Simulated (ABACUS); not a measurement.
**Electronic-structure run, with input and output: SnO (part 2 of 2)**

Continued. System: SnO (P4/nmm, 4 atoms in the cell). Method: Kohn-Sham DFT of a periodic cell, r2SCAN, SG15 ONCV 1.2 PBE, no spin polarisation (ABACUS 3.10.1); cutoff 1319.75 eV, 4×4×4 k-mesh, fermi-dirac of 0.05 eV. The structure derives from a Materials Project entry.

Geometry of the input (Å; fractional positions):
```
3.8137  0.0000  0.0000
0.0000  3.8137  0.0000
0.0000  0.0000  4.8869
Sn 0.5000  0.0000  0.7646
Sn 0.0000  0.5000  0.2354
O  0.0000  0.0000  0.0000
O  0.5000  0.5000  0.0000
```

Output, continued
```
 PW ALGORITHM --------------- ION=   1  ELEC=   3--------------------------------

 Density error is 0.02222500564
                          Error Threshold = 0.00243959358308
----------------------------------------------------------
     Energy           Rydberg                 eV
----------------------------------------------------------
 E_KohnSham     -303.8190544889      -4133.6703020210
 E_Harris       -302.3489401393      -4113.6683701555
 E_Fermi        0.8044028529         10.9444622873
----------------------------------------------------------

 PW ALGORITHM --------------- ION=   1  ELEC=   4--------------------------------

 Density error is 0.00105756487514
                          Error Threshold = 5.55625141e-05
----------------------------------------------------------
     Energy           Rydberg                 eV
----------------------------------------------------------
 E_KohnSham     -303.8261981843      -4133.7674969843
 E_Harris       -303.8340317227      -4133.8740777412
 E_Fermi        0.8128207284         11.0589933585
----------------------------------------------------------

 PW ALGORITHM --------------- ION=   1  ELEC=   5--------------------------------

 Density error is 0.000247300047639
                          Error Threshold = 2.64391218785e-06
----------------------------------------------------------
     Energy           Rydberg                 eV
----------------------------------------------------------
 E_KohnSham     -303.8265603699      -4133.7724247711
 E_Harris       -303.9673813424      -4135.6883923949
 E_Fermi        0.8159455592         11.1015088623
----------------------------------------------------------

 PW ALGORITHM --------------- ION=   1  ELEC=   6--------------------------------

 Density error is 7.00337674969e-06
                          Error Threshold = 6.18250119098e-07
----------------------------------------------------------
     Energy           Rydberg                 eV
----------------------------------------------------------
 E_KohnSham     -303.8266132132      -4133.7731437423
 E_Harris       -303.8156699153      -4133.6242525356
 E_Fermi        0.8148666348         11.0868293434
----------------------------------------------------------

 PW ALGORITHM --------------- ION=   1  ELEC=   7--------------------------------

 Density error is 6.47783133041e-07
                          Error Threshold = 1.75084418742e-08
----------------------------------------------------------
     Energy           Rydberg                 eV
----------------------------------------------------------
 E_KohnSham     -303.8266143917      -4133.7731597756
 E_Harris       -303.8209098478      -4133.6955454743
 E_Fermi        0.8149867773         11.0884639662
----------------------------------------------------------

 PW ALGORITHM --------------- ION=   1  ELEC=   8--------------------------------

 Density error is 1.0227451283e-08
                          Error Threshold = 1.6194578326e-09
----------------------------------------------------------
     Energy           Rydberg                 eV
----------------------------------------------------------
 E_KohnSham     -303.8266145416      -4133.7731618160
 E_Harris       -303.8275771934      -4133.7862593650
 E_Fermi        0.8150363373         11.0891382648
----------------------------------------------------------

 PW ALGORITHM --------------- ION=   1  ELEC=   9--------------------------------

 Density error is 1.20692816033e-09
                          Error Threshold = 2.55686282074e-11
----------------------------------------------------------
     Energy           Rydberg                 eV
----------------------------------------------------------
 E_KohnSham     -303.8266145468      -4133.7731618866
 E_KS(sigma->0) -303.8266101818      -4133.7731024974
 E_Harris       -303.8264029069      -4133.7702823780
 E_band         -10.8712938499       -147.9115409905
 E_one_elec     -102.0552393439      -1388.5327658305
 E_Hartree      74.5611049468        1014.4558764531
 E_xc           -42.2129411700       -574.3365292513
 E_Ewald        -234.1195302497      -3185.3596244795
 E_entropy(-TS) -0.0000087300        -0.0001187784
 E_descf        0.0000000000         0.0000000000
 E_exx          0.0000000000         0.0000000000
 E_Fermi        0.8150306955         11.0890615043
----------------------------------------------------------

 charge density convergence is achieved
 final etot is -4133.7731619 eV
 EFERMI = 11.089061504 eV

 STATE ENERGY(eV) AND OCCUPATIONS    NSPIN == 1
 1/5 kpoint (Cartesian) = 0.0000 0.0000 0.0000 (7733 pws)
       1       -11.1658      0.0312500
       2       -10.5824      0.0312500
       3       -10.4174      0.0312500
       4       -10.4174      0.0312500
       5       -10.4148      0.0312500
       6       -10.3661      0.0312500
       7       -10.3643      0.0312500
       8       -10.3068      0.0312500
       9       -10.2750      0.0312500
      10       -10.2750      0.0312500
      11       -10.1727      0.0312500
      12       -7.55554      0.0312500
      13        3.03154      0.0312500
      14        4.01807      0.0312500
      15        4.62114      0.0312500
      16        4.62114      0.0312500
      17        7.45364      0.0312500
      18        7.72790      0.0312500
      19        7.72790      0.0312500
      20        10.8324      0.0310669
      21        13.1942    1.62265e-20
      22        15.5734    3.50351e-41
      23        16.0336    3.52819e-45
      24        16.0336    3.52819e-45
      25        16.9510    3.79124e-53
      26        16.9510    3.79124e-53
      27        18.2272    3.11533e-64
      28        19.0980    8.50718e-72
      29        22.0824        0.00000
      30        24.5829        0.00000

 2/5 kpoint (Cartesian) = 0.065553 0.0000 0.0000 (7757 pws)
       1       -11.1476       0.125000
       2       -10.8661       0.125000
       3       -10.4032       0.125000
       4       -10.4026       0.125000
       5       -10.3848       0.125000
       6       -10.3720       0.125000
       7       -10.3394       0.125000
       8       -10.3174       0.125000
       9       -10.2889       0.125000
      10       -10.2822       0.125000
      11       -9.59295       0.125000
      12       -7.83759       0.125000
      13        2.86873       0.125000
      14        3.97078       0.125000
      15        4.95023       0.125000
      16        5.02537       0.125000
      17        6.78335       0.125000
      18        7.20842       0.125000
      19        7.35323       0.125000
      20        10.3442       0.125000
      21        14.0751    1.44767e-27
      22        14.5774    6.26933e-32
      23        16.0054    2.47662e-44
      24        16.4068    8.08427e-48
      25        16.6850    3.10049e-50
      26        17.2265    6.13372e-55
      27        18.8041    1.21671e-68
      28        22.1556        0.00000
      29        22.9235        0.00000
      30        23.2675        0.00000

 3/5 kpoint (Cartesian) = 0.13111 0.0000 0.0000 (7758 pws)
       1       -11.0761      0.0625000
       2       -11.0753      0.0625000
       3       -10.3813      0.0625000
       4       -10.3811      0.0625000
       5       -10.3755      0.0625000
       6       -10.3752      0.0625000
       7       -10.3171      0.0625000
       8       -10.3168      0.0625000
       9       -10.2934      0.0625000
      10       -10.2933      0.0625000
      11       -8.63997      0.0625000
      12       -8.63783      0.0625000
      13        3.19080      0.0625000
      14        3.19092      0.0625000
      15        5.89421      0.0625000
      16        5.89486      0.0625000
      17        6.06012      0.0625000
      18        6.06134      0.0625000
      19        8.18898      0.0625000
      20        8.18952      0.0625000
      21        14.3197    5.43623e-30
      22        14.3201    5.39335e-30
      23        17.1834    7.26111e-55
      24        17.1840    7.17740e-55
      25        17.2905    8.52318e-56
      26        17.2910    8.43531e-56
      27        20.1429    1.43100e-80
      28        20.1429    1.43073e-80
      29        23.0336        0.00000
      30        23.0337        0.00000

 4/5 kpoint (Cartesian) = 0.065553 0.065553 0.0000 (7744 pws)
       1       -11.1455       0.125000
       2       -10.9804       0.125000
       3       -10.4090       0.125000
       4       -10.3794       0.125000
       5       -10.3746       0.125000
       6       -10.3742       0.125000
       7       -10.3218       0.125000
       8       -10.3083       0.125000
       9       -10.2811       0.125000
      10       -10.2651       0.125000
      11       -9.24502       0.125000
      12       -7.99044       0.125000
      13        2.35215       0.125000
      14        3.36968       0.125000
      15        4.86908       0.125000
      16        6.20860       0.125000
      17        6.44871       0.125000
      18        6.77884       0.125000
      19        8.13800       0.125000
      20        10.0757       0.125000
      21        13.2841    1.07452e-20
      22        14.2789    2.45729e-29
      23        15.3992    4.56784e-39
      24        15.7974    1.58762e-42
      25        17.5871    4.52689e-58
      26        17.8956    9.46429e-61
      27        19.5863    1.95312e-75
      28        20.1515    2.40944e-80
      29        22.9826        0.00000
      30        24.6660        0.00000

 5/5 kpoint (Cartesian) = 0.13111 0.065553 0.0000 (7754 pws)
       1       -11.1125       0.125000
       2       -11.1119       0.125000
       3       -10.3811       0.125000
       4       -10.3811       0.125000
       5       -10.3733       0.125000
       6       -10.3731       0.125000
       7       -10.2827       0.125000
       8       -10.2827       0.125000
       9       -10.2803       0.125000
      10       -10.2798       0.125000
      11       -8.53015       0.125000
      12       -8.52798       0.125000
      13        2.32639       0.125000
      14        2.32640       0.125000
      15        5.62216       0.125000
      16        5.62260       0.125000
      17        7.39074       0.125000
      18        7.39143       0.125000
      19        8.45261       0.125000
      20        8.45325       0.125000
      21        13.0602    9.45947e-19
      22        13.0605    9.39735e-19
      23        16.1297    2.06344e-45
      24        16.1298    2.05805e-45
      25        18.3569    9.32476e-65
      26        18.3571    9.28424e-65
      27        19.2155    3.24687e-72
      28        19.2156    3.24185e-72
      29        23.8568        0.00000
      30        23.8575        0.00000

------------------------------------------------------------------------------------------
 TOTAL-FORCE (eV/Angstrom)
------------------------------------------------------------------------------------------
                       Sn1         0.0000000000         0.0000000000         0.2436083296
                       Sn2         0.0000000000         0.0000000000        -0.2436083296
                        O1         0.0000000000         0.0000000000         0.0000000000
                        O2         0.0000000000         0.0000000000         0.0000000000
------------------------------------------------------------------------------------------

----------------------------------------------------------------
 TOTAL-STRESS (KBAR)
----------------------------------------------------------------
        -5.1788823369         0.0000000000         0.0000000000
         0.0000000000        -5.1788823369         0.0000000000
         0.0000000000         0.0000000000        -8.3950300761
----------------------------------------------------------------
 TOTAL-PRESSURE: -6.250932 KBAR

 --------------------------------------------
 !FINAL_ETOT_IS -4133.7731618866137069 eV
 --------------------------------------------
```

Standard output
```
ABACUS v3.10.1

               Atomic-orbital Based Ab-initio Computation at UStc

 dft_functional readin is: MGGA_X_R2SCAN+MGGA_C_R2SCAN
 dft_functional in pseudopot file is: PBE
 Please make sure this is what you need
 dft_functional readin is: MGGA_X_R2SCAN+MGGA_C_R2SCAN
 dft_functional in pseudopot file is: PBE
 Please make sure this is what you need

%%%%%%%%%%%%%%%%%%%%%%%%%%%%%%%%%%%%%%%%%%%%%%%%%%%%%%%%%%%%%%%%%%%%%%%%%%%%%%%%%%%%%%%%%%%%%%%%%%%%%%%%%
 Warning: the number of valence electrons in pseudopotential > 4 for Sn: [Kr] 4d10 5s2 5p2
 Pseudopotentials with additional electrons can yield (more) accurate outcomes, but may be less efficient.
 If you're confident that your chosen pseudopotential is appropriate, you can safely ignore this warning.
%%%%%%%%%%%%%%%%%%%%%%%%%%%%%%%%%%%%%%%%%%%%%%%%%%%%%%%%%%%%%%%%%%%%%%%%%%%%%%%%%%%%%%%%%%%%%%%%%%%%%%%%%

 UNIFORM GRID DIM        : 45 * 45 * 60
 UNIFORM GRID DIM(BIG)   : 45 * 45 * 60
func,idMGGA_X_R2SCAN 497
func,idMGGA_C_R2SCAN 498
 ---------------------------------------------------------
 Self-consistent calculations for electrons
 ---------------------------------------------------------
 SPIN    KPOINTS         PROCESSORS  THREADS
 1       18              4           4
 ---------------------------------------------------------
 Use plane wave basis
 ---------------------------------------------------------
 ELEMENT NATOM       XC
 Sn      2
 O       2
 ---------------------------------------------------------
 Initial plane wave basis and FFT box
 ---------------------------------------------------------
 -------------------------------------------
 SELF-CONSISTENT :
 -------------------------------------------
 START CHARGE      : atomic
 ITER       ETOT/eV          EDIFF/eV         DRHO         DKIN
 DA1     -4.12706221e+03   0.00000000e+00   9.7584e-01   5.3961e-01
 DA2     -4.13043182e+03  -3.36960901e+00   9.9090e-01   5.0034e-01
 DA3     -4.13367030e+03  -3.23848607e+00   2.2225e-02   9.1042e-02
 DA4     -4.13376750e+03  -9.71949634e-02   1.0576e-03   3.1533e-02
 DA5     -4.13377242e+03  -4.92778680e-03   2.4730e-04   4.5762e-03
 DA6     -4.13377314e+03  -7.18971111e-04   7.0034e-06   1.4292e-03
 DA7     -4.13377316e+03  -1.60333041e-05   6.4778e-07   2.5153e-04
 DA8     -4.13377316e+03  -2.04041007e-06   1.0227e-08   2.7232e-05
 DA9     -4.13377316e+03  -7.06426170e-08   1.2069e-09   2.7165e-05
----------------------------------------------------------------
 TOTAL-STRESS (KBAR)
----------------------------------------------------------------
        -5.1788823369         0.0000000000         0.0000000000
         0.0000000000        -5.1788823369         0.0000000000
         0.0000000000         0.0000000000        -8.3950300761
----------------------------------------------------------------
 TOTAL-PRESSURE: -6.250932 KBAR
```

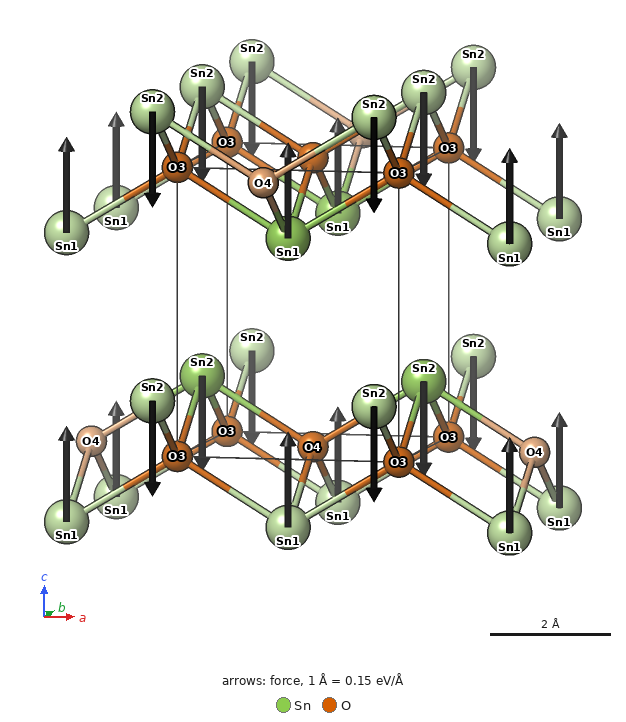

Forces on the atoms as black arrows (ball-and-stick view of the cell of the calculation, seen slightly off an axis; neighbours outside the cell are drawn fainter; atoms are numbered from 1 in the order of the input). The largest act on Sn1, Sn2 (0.24 eV/Å). The geometry is not a stationary point of this energy.

Key numbers

| quantity | value |
| --- | --- |
| outcome | converged |
| space group (tolerance 0.01 Å) | P4/nmm (129) |
| electrons treated | 40 |
| free energy | −4133.7732 eV |
| Fermi energy | 11.089 eV |
| gap on the k-point mesh | 0.55 eV |
| pressure | −0.63 GPa |
| largest force (length of the vector) | 0.244 eV/Å |

Hardware: 4 MPI ranks of AMD EPYC 9R45 (Zen 5). The host was shared with other jobs.
